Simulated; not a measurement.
## Mending a single-point calculation on ZrO2

System: ZrO2 (Pnma, 12 atoms in the cell).
Method of run A: DFT, PBEsol, plane waves, PAW, PAW set soft_1, no spin polarisation.

The structure derives from a Materials Project entry. Some settings of this run were made unusual or wrong on purpose. Text and figures count atoms from 1; the logs count them from 0 in places.

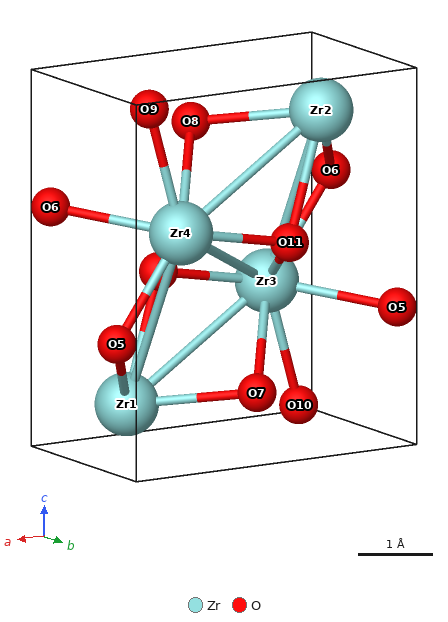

The structure as given in the input (ball-and-stick view of the cell of the calculation, seen at an oblique angle; atoms are numbered from 1 in the order of the input).

## Input file, run A
```yaml
crystal:
  lattice:
    - [4.519587, 0.0, 0.0]
    - [0.0, 2.70169639, 0.0]
    - [0.0, 0.0, 5.26770097]
  atoms:
    - { symbol: Zr, position: [0.7532561279, 0.25, 0.1110261119] }
    - { symbol: Zr, position: [0.2467438721, 0.75, 0.8889738881] }
    - { symbol: Zr, position: [0.2532561279, 0.25, 0.3889738881] }
    - { symbol: Zr, position: [0.7467438721, 0.75, 0.6110261119] }
    - { symbol: O, position: [0.9757016428, 0.75, 0.338857752] }
    - { symbol: O, position: [0.0242983572, 0.25, 0.661142248] }
    - { symbol: O, position: [0.4757016428, 0.75, 0.161142248] }
    - { symbol: O, position: [0.5242983572, 0.25, 0.838857752] }
    - { symbol: O, position: [0.8599453482, 0.75, 0.9518207901] }
    - { symbol: O, position: [0.1400546518, 0.25, 0.0481792099] }
    - { symbol: O, position: [0.3599453482, 0.75, 0.5481792099] }
    - { symbol: O, position: [0.6400546518, 0.25, 0.4518207901] }
basis:
  ecutwfc: 520.0
kpoints:
  mp_grid: { grid: [4, 8, 4] }
hamiltonian:
  xc: pbesol
  pseudopotentials: { kind: paw, paw: { folder: soft_1 } }
scf:
  occupations: { method: gaussian, width: 0.05 }
  max_iter: 80
output:
  forces: true
  eigenvalues: true
  stress: true
```

Command:
```bash
dft run input.yaml --threads 4 --pin off --max-ram 8192MiB --backend cpu --events-out ev --progress --plain --runs-dir out
```

Hardware: 4 threads of Arm Neoverse N1, 98 GiB of memory available, shared host.

## Output, shortened to warnings, some set-up lines, iterations and results (run A)
```
Warning: [file] the record states the generating functional pbe (its physics header spells it `PBE`), which answers neither for hamiltonian.xc's functional nor for the pbesol family's — results may be inconsistent (PPs are generated against a specific XC)
Warning: [file] the record states the generating functional pbe (its physics header spells it `PBE`), which answers neither for hamiltonian.xc's functional nor for the pbesol family's — results may be inconsistent (PPs are generated against a specific XC)
Basis set: ecut = 520 eV, 1701 PW (Γ), exchange–correlation on 72×48×80 points (8 copies of the dense FFT grid, shifted against one another)
Symmetry: 8 space group operations
k-points: 45 of 128
Initial density: superposition of atomic densities (chi_scale 0.1, normalization cell, long waves kept (reshape's long-wave potential 0.00 eV rms))
[...]
SCF iter   1: F=—  HF=-20960.664551 eV  |F-HF|=—  |Δ(HF+E_count)|=         —  Δρ=2.02e-1  dr2=1.51e1  ethr=3.10e-3  ⟨swp⟩=6.3  Hψ=11803  notcnv=0  defer=22
SCF iter   2: F=—  HF=-20957.012508 eV  |F-HF|=—  |Δ(HF+E_count)|=    3.65e0  Δρ=6.84e-2  dr2=1.79e0  ethr=3.10e-3  ⟨swp⟩=3.0  Hψ=5680  notcnv=0  defer=235
SCF iter   3: F=—  HF=-20956.647022 eV  |F-HF|=—  |Δ(HF+E_count)|=   3.65e-1  Δρ=2.27e-2  dr2=1.90e-1  ethr=1.86e-3  ⟨swp⟩=3.0  Hψ=4976  notcnv=0  defer=235
SCF iter   4: F=—  HF=-20956.607851 eV  |F-HF|=—  |Δ(HF+E_count)|=   3.92e-2  Δρ=3.11e-3  dr2=2.78e-3  ethr=1.98e-4  ⟨swp⟩=2.8  Hψ=4566  notcnv=0  defer=235
SCF iter   5: F=—  HF=-20956.608837 eV  |F-HF|=—  |Δ(HF+E_count)|=   9.86e-4  Δρ=9.38e-4  dr2=3.03e-4  ethr=2.89e-6  ⟨swp⟩=2.0  Hψ=4635  notcnv=0  defer=99
SCF iter   6: F=—  HF=-20956.608771 eV  |F-HF|=—  |Δ(HF+E_count)|=   6.62e-5  Δρ=2.41e-4  dr2=1.58e-5  ethr=3.15e-7  ⟨swp⟩=2.0  Hψ=3901  notcnv=0  defer=99
SCF iter   7: F=—  HF=-20956.608833 eV  |F-HF|=—  |Δ(HF+E_count)|=   6.25e-5  Δρ=3.95e-5  dr2=3.77e-7  ethr=1.64e-8  ⟨swp⟩=2.0  Hψ=4711  notcnv=0  defer=99
SCF iter   8: F=-20956.608833 eV  HF=-20956.608833 eV  |F-HF|=3.50e-9  |Δ(HF+E_count)|=   3.65e-9  Δρ=9.95e-6  dr2=2.17e-8  ethr=1.04e-10  ⟨swp⟩=12.0  Hψ=12100  notcnv=0
SCF 1 converged in 8 iterations: F = -20956.608833 eV  dr2 = 2.17e-8
SCF converged after 8 iterations
Free energy (F): -20956.608833 eV
Harris-Foulkes:  -20956.608833 eV  (|F-HF|=3.50e-9)
Internal energy: -20956.608833 eV  (E = F + TS)
E sigma→0 (E₀):  -20956.608833 eV
Fermi energy:    31.174418 eV
--- Per-component energies (eV) ---
  E_band       = 1225.275321
  E_kinetic    = 2984.213304
  E_local      = -1760.479567  (includes V_loc(G=0)·N_el)
  E_nonlocal   = 782.437363
  E_hartree    = 795.719447
  E_xc         = -1270.118158
  E_vxc        = -1574.763005  (∫ρ·V_xc dr)
  E_paw        = -12950.028154  (= ΣΔE_a)
  E_vpaw       = -797.569207  (= ΣTr[D̂ρ^β])
  E_aug_tail   = 0.001806  (compensation charges beyond the density's cutoff)
  E_ewald      = -9539.300063
  E_core_change = 0.945187  (= ΣΔE_core)
  E_smearing   = -0.000000  (= −TS)
  E_closure    = 0.000000  (closes the sum)
  Σ components = -20956.608833   (vs F -20956.608833, Δ=0.00e0)
--- Forces (eV/Å), atoms counted from 1 ---
  atom   1  Zr    -1.70984151    -0.00000000    14.20751285
  atom   2  Zr     1.70984151     0.00000000   -14.20751285
  atom   3  Zr    -1.70984151    -0.00000000   -14.20751285
  atom   4  Zr     1.70984151     0.00000000    14.20751285
  atom   5  O     -1.77578347     0.00000000    -6.74801390
  atom   6  O      1.77578347    -0.00000000     6.74801390
  atom   7  O     -1.77578347     0.00000000     6.74801390
  atom   8  O      1.77578347    -0.00000000    -6.74801390
  atom   9  O     -0.09552068    -0.00000000   -11.09709212
  atom  10  O      0.09552068     0.00000000    11.09709212
  atom  11  O     -0.09552068     0.00000000    11.09709212
  atom  12  O      0.09552068    -0.00000000   -11.09709212
  max |Σ_I F_I| component: 1.78e-15 eV/Å
--- Stress (GPa, compression-positive) ---
      605.243487      -0.000000      -0.000000
       -0.000000     707.034546       0.000000
       -0.000000       0.000000     570.327501
  P = ⅓ Tr σ = 627.5352 GPa (6275.352 kbar)
```

What went wrong, and how is the input to be mended?

Answer. This input holds a deliberate fault: a lattice far too small (`crystal.lattice`). The atoms are squeezed together and the pressure is enormous. The program still converged, but the numbers can't be taken as results for the intended system. Warnings of the run: the PAW datasets were made with another functional.

A run of the same system that converges differs from this input as follows (lines with − go, lines with + come):
```diff
-    - [4.519587, 0.0, 0.0]
-    - [0.0, 2.70169639, 0.0]
-    - [0.0, 0.0, 5.26770097]
+    - [5.6014076529, 0.0, 0.0]
+    - [0.0, 3.3483817978, 0.0]
+    - [0.0, 0.0, 6.5285922206]
-  max_iter: 80
```

## Output, shortened to warnings, some set-up lines, iterations and results (run B)
```
Warning: [file] the record states the generating functional pbe (its physics header spells it `PBE`), which answers neither for hamiltonian.xc's functional nor for the pbesol family's — results may be inconsistent (PPs are generated against a specific XC)
Warning: [file] the record states the generating functional pbe (its physics header spells it `PBE`), which answers neither for hamiltonian.xc's functional nor for the pbesol family's — results may be inconsistent (PPs are generated against a specific XC)
Basis set: ecut = 520 eV, 3305 PW (Γ), exchange–correlation on 90×50×100 points (8 copies of the dense FFT grid, shifted against one another)
Symmetry: 8 space group operations
k-points: 45 of 128
Initial density: superposition of atomic densities (chi_scale 0.1, normalization cell, long waves kept (reshape's long-wave potential 0.00 eV rms))
[...]
SCF iter   1: F=—  HF=-21021.504274 eV  |F-HF|=—  |Δ(HF+E_count)|=         —  Δρ=5.55e-2  dr2=2.48e0  ethr=3.10e-3  ⟨swp⟩=5.7  Hψ=10193  notcnv=0
SCF iter   2: F=—  HF=-21021.506594 eV  |F-HF|=—  |Δ(HF+E_count)|=   2.32e-3  Δρ=3.02e-2  dr2=6.63e-1  ethr=2.58e-3  ⟨swp⟩=2.8  Hψ=4580  notcnv=0  defer=241
SCF iter   3: F=—  HF=-21021.574057 eV  |F-HF|=—  |Δ(HF+E_count)|=   6.75e-2  Δρ=1.51e-2  dr2=2.05e-1  ethr=6.90e-4  ⟨swp⟩=2.0  Hψ=4011  notcnv=0  defer=241
SCF iter   4: F=—  HF=-21021.560106 eV  |F-HF|=—  |Δ(HF+E_count)|=   1.40e-2  Δρ=2.26e-3  dr2=4.24e-3  ethr=2.13e-4  ⟨swp⟩=2.2  Hψ=4070  notcnv=0  defer=241
SCF iter   5: F=—  HF=-21021.562830 eV  |F-HF|=—  |Δ(HF+E_count)|=   2.72e-3  Δρ=1.47e-3  dr2=2.07e-3  ethr=4.42e-6  ⟨swp⟩=2.0  Hψ=4238  notcnv=0  defer=106
SCF iter   6: F=—  HF=-21021.562524 eV  |F-HF|=—  |Δ(HF+E_count)|=   3.06e-4  Δρ=2.49e-4  dr2=3.91e-5  ethr=2.16e-6  ⟨swp⟩=2.0  Hψ=3897  notcnv=0  defer=106
SCF iter   7: F=—  HF=-21021.562548 eV  |F-HF|=—  |Δ(HF+E_count)|=   2.43e-5  Δρ=3.43e-5  dr2=1.16e-6  ethr=4.08e-8  ⟨swp⟩=2.7  Hψ=4959  notcnv=0  defer=106
SCF iter   8: F=-21021.562549 eV  HF=-21021.562549 eV  |F-HF|=9.99e-9  |Δ(HF+E_count)|=   7.46e-7  Δρ=5.34e-6  dr2=2.24e-8  ethr=1.04e-10  ⟨swp⟩=10.0  Hψ=13013  notcnv=0
SCF 1 converged in 8 iterations: F = -21021.562549 eV  dr2 = 2.24e-8
SCF converged after 8 iterations
Free energy (F): -21021.562549 eV
Harris-Foulkes:  -21021.562549 eV  (|F-HF|=9.99e-9)
Internal energy: -21021.562549 eV  (E = F + TS)
E sigma→0 (E₀):  -21021.562549 eV
Fermi energy:    14.810874 eV
--- Per-component energies (eV) ---
  E_band       = -137.633354
  E_kinetic    = 2616.280462
  E_local      = -3875.501564  (includes V_loc(G=0)·N_el)
  E_nonlocal   = 715.661103
  E_hartree    = 1297.893607
  E_xc         = -1188.434174
  E_vxc        = -1466.323937  (∫ρ·V_xc dr)
  E_paw        = -12891.469143  (= ΣΔE_a)
  E_vpaw       = -723.539222  (= ΣTr[D̂ρ^β])
  E_aug_tail   = 0.001601  (compensation charges beyond the density's cutoff)
  E_ewald      = -7696.939629
  E_core_change = 0.945187  (= ΣΔE_core)
  E_smearing   = -0.000000  (= −TS)
  E_closure    = -0.000000  (closes the sum)
  Σ components = -21021.562549   (vs F -21021.562549, Δ=0.00e0)
--- Forces (eV/Å), atoms counted from 1 ---
  atom   1  Zr    -0.11125135     0.00000000     0.73911569
  atom   2  Zr     0.11125135     0.00000000    -0.73911569
  atom   3  Zr    -0.11125135     0.00000000    -0.73911569
  atom   4  Zr     0.11125135     0.00000000     0.73911569
  atom   5  O     -0.30646645    -0.00000000    -0.02293566
  atom   6  O      0.30646645    -0.00000000     0.02293566
  atom   7  O     -0.30646645    -0.00000000     0.02293566
  atom   8  O      0.30646645     0.00000000    -0.02293566
  atom   9  O     -0.16376110     0.00000000    -2.21126954
  atom  10  O      0.16376110     0.00000000     2.21126954
  atom  11  O     -0.16376110    -0.00000000     2.21126954
  atom  12  O      0.16376110    -0.00000000    -2.21126954
  max |Σ_I F_I| component: 4.44e-16 eV/Å
--- Stress (GPa, compression-positive) ---
       -2.730786       0.000000       0.000000
        0.000000      -2.381141       0.000000
        0.000000       0.000000      -5.804788
  P = ⅓ Tr σ = -3.6389 GPa (-36.389 kbar)
```

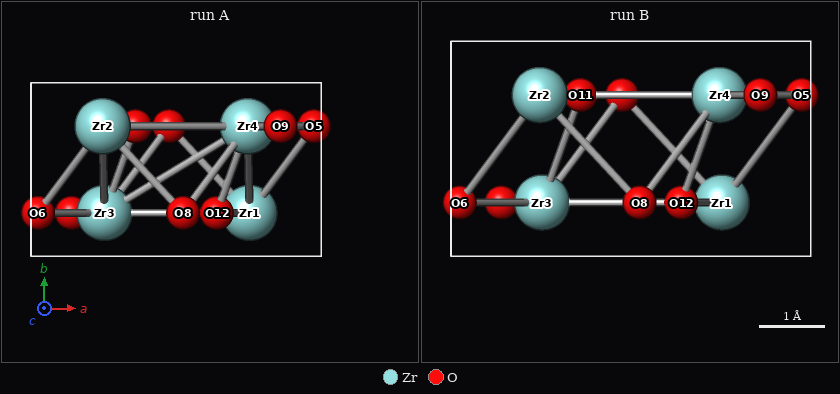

The two input geometries at one scale (ball-and-stick view of the cell of the calculation, along the c axis). No atom moves by more than 0.005 Å relative to the cell. Cell: a 4.520 → 5.601 Å (+23.9 %), b 2.702 → 3.348 Å (+23.9 %), c 5.268 → 6.529 Å (+23.9 %). Volume +90.4 %. Among the contacts that change: Zr–Zr 2.960 → 3.669 Å, Zr–Zr 2.904 → 3.599 Å, Zr–Zr 2.858 → 3.542 Å, Zr–Zr 2.702 → 3.348 Å.

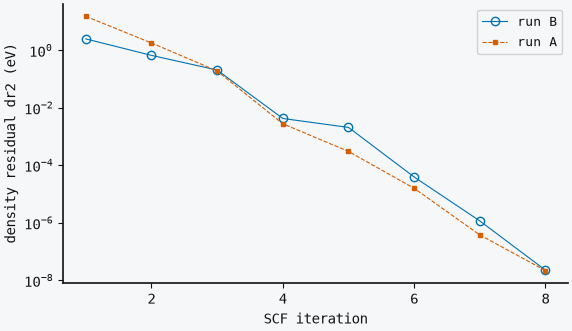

Convergence of the two runs: density residual dr2 against the SCF iteration. Run B takes 8 iterations in all, and run A takes 8.

## The two runs side by side

| quantity | run A | run B |
| --- | --- | --- |
| outcome | converged | converged |
| free energy per atom (eV) | −1746.3841 | −1751.7969 |
| gap on the mesh (eV) | 3.88 | 3.13 |
| pressure (GPa) | 627.54 | −3.64 |
| volume per atom (Å³) | 5.36 | 10.20 |
| largest force (eV/Å) | 14.310 | 2.217 |
| SCF iterations | 8 | 8 |
| irreducible k-points | 45 | 45 |
| plane waves at Γ | 1701 | 3305 |
| wall time (shared host) | 7.8 s | 15 s |

With the same functional and potentials, run B lies 5412.8 meV per atom lower. The gap on the mesh goes from 3.88 to 3.13 eV. The pressure goes from 627.54 to −3.64 GPa. The largest force goes from 14.310 to 2.217 eV/Å. The volume per atom goes from 5.36 to 10.20 Å³. The number of SCF iterations is the same. The plane waves at Γ go from 1701 to 3305. On the same kind of shared host run B took about 1.9 times as long.

Notes on run B: Warnings of the run: the PAW datasets were made with another functional.
